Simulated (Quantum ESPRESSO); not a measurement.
**Tc: single-point calculation**

- system: Tc (P6₃/mmc, 4 atoms in the cell)
- method: Kohn-Sham DFT of a periodic cell, r2SCAN, SG15 PBE 1.2, no spin polarisation (Quantum ESPRESSO 7.5)

The structure derives from a Materials Project entry.

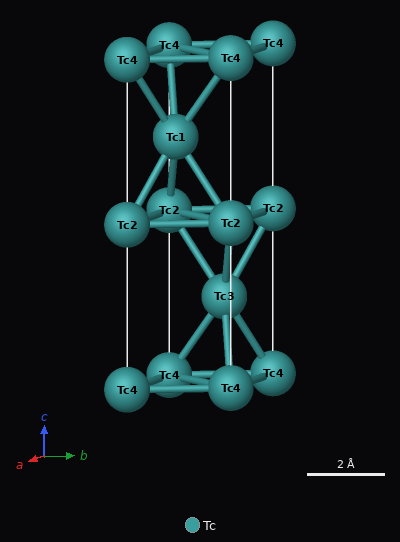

**Figure 1.** The structure as given in the input (ball-and-stick view of the cell of the calculation, seen slightly off an axis; atoms are numbered from 1 in the order of the input). An atom can appear more than once, as a periodic image. Near neighbours in the periodic cell (some may lie outside the picture): Tc has 12 Tc at 2.70 to 2.74 Å.

### The input
```
&CONTROL
  calculation = 'scf'
  prefix = 'pwscf'
  outdir = './tmp'
  pseudo_dir = './pseudo'
  tstress = .true.
  disk_io = 'nowf'
/
&SYSTEM
  ibrav = 0
  nat = 4
  ntyp = 1
  ecutwfc = 70
  nbnd = 40
  input_dft = 'r2scan'
  occupations = 'smearing'
  smearing = 'fd'
  degauss = 0.00367493
  nosym = .true.
  nr1 = 36
  nr2 = 36
  nr3 = 96
/
&ELECTRONS
  conv_thr = 1d-08
  electron_maxstep = 120
  mixing_beta = 0.5
/
ATOMIC_SPECIES
Tc    97.9072 Tc_ONCV_PBE-1.2.upf
CELL_PARAMETERS angstrom
   2.7393552909    0.0000000000    0.0000000000
  -1.3696776454    2.3723512719    0.0000000000
   0.0000000000    0.0000000000    8.7696844400
ATOMIC_POSITIONS crystal
Tc     0.6666666667    0.3333333333    0.7500000000
Tc     0.0000000000    0.0000000000    0.5000000000
Tc     0.3333333333    0.6666666667    0.2500000000
Tc     0.0000000000    0.0000000000    0.0000000000
K_POINTS automatic
4 4 1 0 0 0
```

Launch command:
```bash
OMP_NUM_THREADS=1 mpirun -n 2 pw.x -in pw.in > pw.out
```

### Output
```
This program is part of the open-source Quantum ESPRESSO suite
     for quantum simulation of materials; please cite
         "P. Giannozzi et al., J. Phys.:Condens. Matter 21 395502 (2009);
         "P. Giannozzi et al., J. Phys.:Condens. Matter 29 465901 (2017);
         "P. Giannozzi et al., J. Chem. Phys. 152 154105 (2020);
          URL
     in publications or presentations arising from this work. More details at

     IMPORTANT: XC functional enforced from input :
     Exchange-correlation= R2SCAN
                           (   0   0   0   0   0 497 498)
     Any further DFT definition will be discarded
     Please, verify this is what you really want

     Subspace diagonalization in iterative solution of the eigenvalue problem:
     a serial algorithm will be used

     --------------------
     sticks:   dense  smooth     PW     G-vecs:    dense   smooth      PW
     Min         255     255     81                15213    15213    2837
     Max         256     256     82                15218    15218    2848
     Sum         511     511    163                30431    30431    5685

     Using Slab Decomposition

     bravais-lattice index     =            0
     lattice parameter (alat)  =       5.1766  a.u.
     unit-cell volume          =     384.5988 (a.u.)^3
     number of atoms/cell      =            4
     number of atomic types    =            1
     number of electrons       =        60.00
     number of Kohn-Sham states=           40
     kinetic-energy cutoff     =      70.0000  Ry
     charge density cutoff     =     280.0000  Ry
     scf convergence threshold =      1.0E-08
     mixing beta               =       0.5000
     number of iterations used =            8  plain     mixing
     Exchange-correlation= R2SCAN
                           (   0   0   0   0   0 497 498)

     celldm(1)=   5.176631  celldm(2)=   0.000000  celldm(3)=   0.000000
     celldm(4)=   0.000000  celldm(5)=   0.000000  celldm(6)=   0.000000

     crystal axes: (cart. coord. in units of alat)
               a(1) = (   1.000000   0.000000   0.000000 )
               a(2) = (  -0.500000   0.866025   0.000000 )
               a(3) = (   0.000000   0.000000   3.201368 )

     reciprocal axes: (cart. coord. in units 2 pi/alat)
               b(1) = (  1.000000  0.577350 -0.000000 )
               b(2) = (  0.000000  1.154701  0.000000 )
               b(3) = (  0.000000 -0.000000  0.312366 )

     PseudoPot. # 1 for Tc read from file:
     Tc_ONCV_PBE-1.2.upf
     Pseudo is Norm-conserving, Zval = 15.0
     Generated using ONCVPSP code by D. R. Hamann
     Using radial grid of  602 points,  6 beta functions with:
                l(1) =   0
                l(2) =   0
                l(3) =   1
                l(4) =   1
                l(5) =   2
                l(6) =   2

     atomic species   valence    mass     pseudopotential
     Tc               15.00    97.90720     Tc( 1.00)

     No symmetry found

   Cartesian axes

     site n.     atom                  positions (alat units)
         1        Tc     tau(   1) = (   0.5000000   0.2886751   2.4010260  )
         2        Tc     tau(   2) = (   0.0000000   0.0000000   1.6006840  )
         3        Tc     tau(   3) = (  -0.0000000   0.5773503   0.8003420  )
         4        Tc     tau(   4) = (   0.0000000   0.0000000   0.0000000  )

     number of k points=    10  Fermi-Dirac smearing, width (Ry)=  0.0037
                       cart. coord. in units 2pi/alat
        k(    1) = (   0.0000000   0.0000000   0.0000000), wk =   0.1250000
        k(    2) = (   0.0000000   0.2886751   0.0000000), wk =   0.2500000
        k(    3) = (   0.0000000  -0.5773503   0.0000000), wk =   0.1250000
        k(    4) = (   0.2500000   0.1443376   0.0000000), wk =   0.2500000
        k(    5) = (   0.2500000   0.4330127   0.0000000), wk =   0.2500000
        k(    6) = (   0.2500000  -0.4330127   0.0000000), wk =   0.2500000
        k(    7) = (   0.2500000  -0.1443376   0.0000000), wk =   0.2500000
        k(    8) = (  -0.5000000  -0.2886751   0.0000000), wk =   0.1250000
        k(    9) = (  -0.5000000   0.0000000   0.0000000), wk =   0.2500000
        k(   10) = (  -0.5000000  -0.8660254   0.0000000), wk =   0.1250000

     Dense  grid:    30431 G-vectors     FFT dimensions: (  36,  36,  96)

     WARNING: libxc functional with ID  497 depends
      on external parameters: check the user_guide of
      QE if you need to modify them or to check their
      default values.

     WARNING: libxc functional with ID  498 depends
      on external parameters: check the user_guide of
      QE if you need to modify them or to check their
      default values.

     Initial potential from superposition of free atoms

     starting charge      59.7059, renormalised to      60.0000
     Starting wfcs are random

     Self-consistent Calculation

     iteration #  1     ecut=    70.00 Ry     beta= 0.50
     Davidson diagonalization with overlap
     ethr =  1.00E-02,  avg # of iterations =  9.0

     total energy              =    -644.78911708 Ry
     estimated scf accuracy    <      26.83189845 Ry

     iteration #  2     ecut=    70.00 Ry     beta= 0.50
     Davidson diagonalization with overlap
     ethr =  1.00E-02,  avg # of iterations =  1.0

     total energy              =    -644.93515230 Ry
     estimated scf accuracy    <       5.97952588 Ry

     iteration #  3     ecut=    70.00 Ry     beta= 0.50
     Davidson diagonalization with overlap
     ethr =  9.97E-03,  avg # of iterations =  1.0

     total energy              =    -644.69301656 Ry
     estimated scf accuracy    <       2.74954177 Ry

     iteration #  4     ecut=    70.00 Ry     beta= 0.50
     Davidson diagonalization with overlap
     ethr =  4.58E-03,  avg # of iterations =  1.0

     total energy              =    -644.70723570 Ry
     estimated scf accuracy    <       3.08880953 Ry

     iteration #  5     ecut=    70.00 Ry     beta= 0.50
     Davidson diagonalization with overlap
     ethr =  4.58E-03,  avg # of iterations =  1.0

     total energy              =    -644.75029879 Ry
     estimated scf accuracy    <       6.69048851 Ry

     iteration #  6     ecut=    70.00 Ry     beta= 0.50
     Davidson diagonalization with overlap
     ethr =  4.58E-03,  avg # of iterations =  1.0

     total energy              =    -644.91208800 Ry
     estimated scf accuracy    <       1.62811162 Ry

     iteration #  7     ecut=    70.00 Ry     beta= 0.50
     Davidson diagonalization with overlap
     ethr =  2.71E-03,  avg # of iterations =  1.0

     total energy              =    -644.95416505 Ry
     estimated scf accuracy    <       0.01776205 Ry

     iteration #  8     ecut=    70.00 Ry     beta= 0.50
     Davidson diagonalization with overlap
     ethr =  2.96E-05,  avg # of iterations =  2.9

     total energy              =    -644.95463246 Ry
     estimated scf accuracy    <       0.00201087 Ry

     iteration #  9     ecut=    70.00 Ry     beta= 0.50
     Davidson diagonalization with overlap
     ethr =  3.35E-06,  avg # of iterations =  2.2

     total energy              =    -644.95458143 Ry
     estimated scf accuracy    <       0.00122185 Ry

     iteration # 10     ecut=    70.00 Ry     beta= 0.50
     Davidson diagonalization with overlap
     ethr =  2.04E-06,  avg # of iterations =  1.1

     total energy              =    -644.95456748 Ry
     estimated scf accuracy    <       0.00122474 Ry

     iteration # 11     ecut=    70.00 Ry     beta= 0.50
     Davidson diagonalization with overlap
     ethr =  2.04E-06,  avg # of iterations =  1.0

     total energy              =    -644.95459526 Ry
     estimated scf accuracy    <       0.00007414 Ry

     iteration # 12     ecut=    70.00 Ry     beta= 0.50
     Davidson diagonalization with overlap
     ethr =  1.24E-07,  avg # of iterations =  1.0

     total energy              =    -644.95459856 Ry
     estimated scf accuracy    <       0.00002557 Ry

     iteration # 13     ecut=    70.00 Ry     beta= 0.50
     Davidson diagonalization with overlap
     ethr =  4.26E-08,  avg # of iterations =  1.0

     total energy              =    -644.95459882 Ry
     estimated scf accuracy    <       0.00001307 Ry

     iteration # 14     ecut=    70.00 Ry     beta= 0.50
     Davidson diagonalization with overlap
     ethr =  2.18E-08,  avg # of iterations =  1.0

     total energy              =    -644.95459923 Ry
     estimated scf accuracy    <       0.00000040 Ry

     iteration # 15     ecut=    70.00 Ry     beta= 0.50
     Davidson diagonalization with overlap
     ethr =  6.62E-10,  avg # of iterations =  1.0

     total energy              =    -644.95459923 Ry
     estimated scf accuracy    <       0.00000009 Ry

     iteration # 16     ecut=    70.00 Ry     beta= 0.50
     Davidson diagonalization with overlap
     ethr =  1.46E-10,  avg # of iterations =  1.0

     End of self-consistent calculation

          k = 0.0000 0.0000 0.0000 (  3765 PWs)   bands (ev):

   -46.6695 -46.5615 -46.5143 -46.4035 -18.2840 -17.6157 -17.5562 -17.0592
   -17.0592 -16.9736 -16.9736 -16.9430 -16.9430 -16.8558 -16.8558 -16.8451
    14.8698  16.9405  16.9423  16.9790  20.6636  20.7412  20.8806  20.8806
    20.9267  20.9267  21.2556  21.5338  21.5338  21.6761  21.6761  23.1589
    23.1589  23.9208  23.9208  24.3832  24.8036  24.8036  25.8770  25.8770

          k = 0.0000 0.2887 0.0000 (  3792 PWs)   bands (ev):

   -46.5636 -46.4873 -46.4399 -46.3622 -18.0439 -17.7788 -17.7707 -17.5258
   -17.4048 -17.2162 -17.2131 -17.1682 -17.0909 -17.0607 -16.9523 -16.9324
    16.8383  17.7644  17.9204  18.3461  19.1935  19.3548  19.9010  19.9060
    20.9841  21.1234  21.4234  21.5298  22.3265  22.3466  22.6095  23.1958
    23.3543  23.4773  24.4522  24.7989  25.8294  25.8457  26.1794  31.2872

          k = 0.0000-0.5774 0.0000 (  3818 PWs)   bands (ev):

   -46.4372 -46.4123 -46.3645 -46.3394 -18.2047 -18.1731 -17.9613 -17.8960
   -17.5212 -17.4669 -17.3604 -17.2060 -17.1796 -17.1761 -17.0867 -17.0170
    16.7513  16.8751  17.1525  18.0338  18.4091  19.0700  19.1959  20.3226
    20.7494  21.2094  22.1692  22.9239  22.9401  24.8264  25.9180  25.9384
    25.9687  26.0980  26.1198  26.3543  26.4664  26.4668  29.3192  29.6602

          k = 0.2500 0.1443 0.0000 (  3792 PWs)   bands (ev):

   -46.5636 -46.4873 -46.4399 -46.3622 -18.0439 -17.7788 -17.7707 -17.5258
   -17.4048 -17.2162 -17.2131 -17.1682 -17.0909 -17.0607 -16.9523 -16.9324
    16.8383  17.7644  17.9204  18.3461  19.1935  19.3548  19.9010  19.9060
    20.9841  21.1234  21.4234  21.5298  22.3265  22.3466  22.6095  23.1958
    23.3543  23.4773  24.4522  24.7989  25.8294  25.8457  26.1794  31.2872

          k = 0.2500 0.4330 0.0000 (  3815 PWs)   bands (ev):

   -46.4381 -46.4123 -46.3646 -46.3387 -18.0121 -17.9797 -17.8302 -17.7378
   -17.7370 -17.5715 -17.3864 -17.3596 -17.2659 -17.2220 -17.1122 -17.0885
    17.9972  18.0444  18.2540  18.7545  18.8872  19.2710  19.8293  19.9385
    20.2340  20.4363  21.0140  21.2544  22.3761  22.4008  23.9628  24.0269
    24.3474  25.7869  26.0516  26.1922  28.2678  29.0557  29.5606  33.4208

          k = 0.2500-0.4330 0.0000 (  3815 PWs)   bands (ev):

   -46.4381 -46.4123 -46.3646 -46.3387 -18.0121 -17.9797 -17.8302 -17.7378
   -17.7370 -17.5715 -17.3864 -17.3596 -17.2659 -17.2220 -17.1122 -17.0885
    17.9972  18.0444  18.2540  18.7545  18.8872  19.2710  19.8293  19.9385
    20.2340  20.4363  21.0140  21.2544  22.3761  22.4008  23.9628  24.0269
    24.3474  25.7869  26.0516  26.1922  28.2678  29.0557  29.5606  33.4208

          k = 0.2500-0.1443 0.0000 (  3792 PWs)   bands (ev):

   -46.5636 -46.4873 -46.4399 -46.3622 -18.0439 -17.7788 -17.7707 -17.5258
   -17.4048 -17.2162 -17.2131 -17.1682 -17.0909 -17.0607 -16.9523 -16.9324
    16.8383  17.7644  17.9204  18.3461  19.1935  19.3548  19.9010  19.9060
    20.9841  21.1234  21.4234  21.5298  22.3265  22.3466  22.6095  23.1958
    23.3543  23.4773  24.4522  24.7989  25.8294  25.8457  26.1794  31.2872

          k =-0.5000-0.2887 0.0000 (  3818 PWs)   bands (ev):

   -46.4372 -46.4123 -46.3645 -46.3394 -18.2047 -18.1731 -17.9613 -17.8960
   -17.5212 -17.4669 -17.3604 -17.2060 -17.1796 -17.1761 -17.0867 -17.0170
    16.7513  16.8751  17.1525  18.0338  18.4091  19.0700  19.1959  20.3226
    20.7494  21.2094  22.1692  22.9239  22.9401  24.8264  25.9180  25.9384
    25.9687  26.0980  26.1198  26.3543  26.4664  26.4668  29.3192  29.6602

          k =-0.5000 0.0000 0.0000 (  3815 PWs)   bands (ev):

   -46.4381 -46.4123 -46.3646 -46.3387 -18.0121 -17.9797 -17.8302 -17.7378
   -17.7370 -17.5715 -17.3864 -17.3596 -17.2659 -17.2220 -17.1122 -17.0885
    17.9972  18.0444  18.2540  18.7545  18.8872  19.2710  19.8293  19.9385
    20.2340  20.4363  21.0140  21.2544  22.3761  22.4008  23.9628  24.0269
    24.3474  25.7869  26.0516  26.1922  28.2678  29.0557  29.5606  33.4208

          k =-0.5000-0.8660 0.0000 (  3818 PWs)   bands (ev):

   -46.4372 -46.4123 -46.3645 -46.3394 -18.2047 -18.1731 -17.9613 -17.8960
   -17.5212 -17.4669 -17.3604 -17.2060 -17.1796 -17.1761 -17.0867 -17.0170
    16.7513  16.8751  17.1525  18.0338  18.4091  19.0700  19.1959  20.3226
    20.7494  21.2094  22.1692  22.9239  22.9401  24.8264  25.9180  25.9384
    25.9687  26.0980  26.1198  26.3543  26.4664  26.4668  29.3192  29.6602

     the Fermi energy is    22.8969 ev

!    total energy              =    -644.95459923 Ry
     estimated scf accuracy    <          6.9E-09 Ry
     smearing contrib. (-TS)   =      -0.00188889 Ry
     internal energy E=F+TS    =    -644.95271033 Ry

     The total energy is F=E-TS. E is the sum of the following terms:
     one-electron contribution =     -93.72694624 Ry
     hartree contribution      =      86.62310002 Ry
     xc contribution           =     -70.48013539 Ry
     ewald contribution        =    -567.36872873 Ry

     convergence has been achieved in  16 iterations

     Computing stress (Cartesian axis) and pressure

          total   stress  (Ry/bohr**3)                   (kbar)     P=      -28.43
   0.00002379   0.00000000  -0.00000000            3.50        0.00       -0.00
   0.00000000   0.00002379   0.00000000            0.00        3.50        0.00
  -0.00000000   0.00000000  -0.00062744           -0.00        0.00      -92.30

=------------------------------------------------------------------------------=
   JOB DONE.
=------------------------------------------------------------------------------=
```

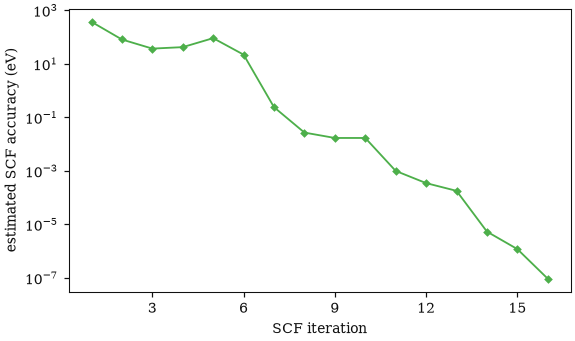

**Figure 2.** Convergence of the self-consistent field: estimated SCF accuracy against the iteration. The field takes 16 iterations in all.

### Results in brief

- outcome: converged
- space group (tolerance 0.01 Å): P6₃/mmc (194)
- electrons treated: 60
- free energy: −8775.0544 eV
- Fermi energy: 22.897 eV
- gap on the k-point mesh: none (metallic)
- pressure: −2.84 GPa
- hardware: 2 threads of Arm Neoverse V2, 24 GiB of memory available, shared host
- wall time: 75 s (CPU time 2.5 min)
- peak memory: 0.18 GiB

Further notes kept with the run: potentials made for another functional. Points of doubt noted for this run: coarse mesh; potentials made for another functional. The k-point mesh is coarse for a cell of this size, so the results may not be converged.
